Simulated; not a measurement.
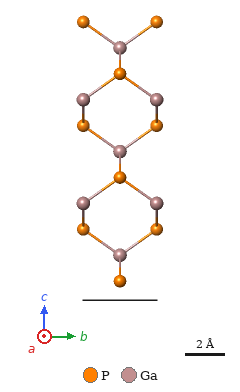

This is the input geometry for a relaxation of a slab of composition Ga5P6 (cut from the F-43m phase). The picture is a ball-and-stick view of the 2 × 1 repeat of the cell, outlined in the plane, without the vacuum, seen along the a axis.

Case: (1 0 0) slab, atoms relaxed. The slab is the (1 0 0) face of GaP.

The calculation used DFT PBEsol, scalar-relativistic, plane waves, PAW.

Input file:
```yaml
crystal:
  lattice:
    - [3.8455650224, 0.0, 0.0]
    - [0.0, 3.8455650224, 0.0]
    - [0.0, 0.0, 28.5961255242]
  atoms:
    - { symbol: P, position: [0.0, 0.5, 0.2622732927] }
    - { symbol: Ga, position: [0.5, 0.5, 0.3098186342] }
    - { symbol: P, position: [0.5, 0.0, 0.3573639756] }
    - { symbol: Ga, position: [0.0, 0.0, 0.4049093171] }
    - { symbol: P, position: [0.0, 0.5, 0.4524546585] }
    - { symbol: Ga, position: [0.5, 0.5, 0.5] }
    - { symbol: P, position: [0.5, 0.0, 0.5475453415] }
    - { symbol: Ga, position: [0.0, 0.0, 0.5950906829] }
    - { symbol: P, position: [0.0, 0.5, 0.6426360244] }
    - { symbol: Ga, position: [0.5, 0.5, 0.6901813658] }
    - { symbol: P, position: [0.5, 0.0, 0.7377267073] }
basis:
  ecutwfc: 420
kpoints:
  mp_grid: { grid: [7, 7, 1] }
hamiltonian:
  xc: pbesol
scf:
  occupations: { method: gaussian, width: 0.05 }
output:
  forces: true
  eigenvalues: true
  write_density: true
  write_potential: true
  elf: true
  volumetric_format: npy
relax:
  adjacent_minimum: "off"
  f_tol: 0.02
  max_steps: 60
efield:
  axis: 3
  dipole_correction: true
  ramp_width: 0.04
```

Launched with:
```bash
dft run input.yaml --threads 1 --pin off --max-ram 2560MiB --backend cpu --events-out ev --progress --plain --runs-dir out
```

### What does the optimiser find from here?

The largest moves relative to the structure's centre, 0.025 Å, are those of P1 and P11. P1 goes along the normal (+c). By element the largest moves are P 0.025 Å, Ga 0.020 Å. The cell doesn't change. Some distances before and after: Ga10–P11 2.355 → 2.329 Å, Ga2–P3 2.355 → 2.373 Å, Ga8–P9 2.355 → 2.343 Å, Ga4–P5 2.355 → 2.360 Å. Over 2 accepted moves (3 points after the start) the energy falls by 15.3 meV per cell of the calculation. Largest force component: 0.34 eV/Å at the start, 0.012 eV/Å at the end. 1 step only repeated the SCF at the same geometry.

Time and hardware: a run of the PBEsol relaxation behind this (11 atoms in its input) took 4.1 min of wall time on one thread of Arm Neoverse V1, with a peak memory of 0.73 GiB. The host was shared, and the program was a development build.
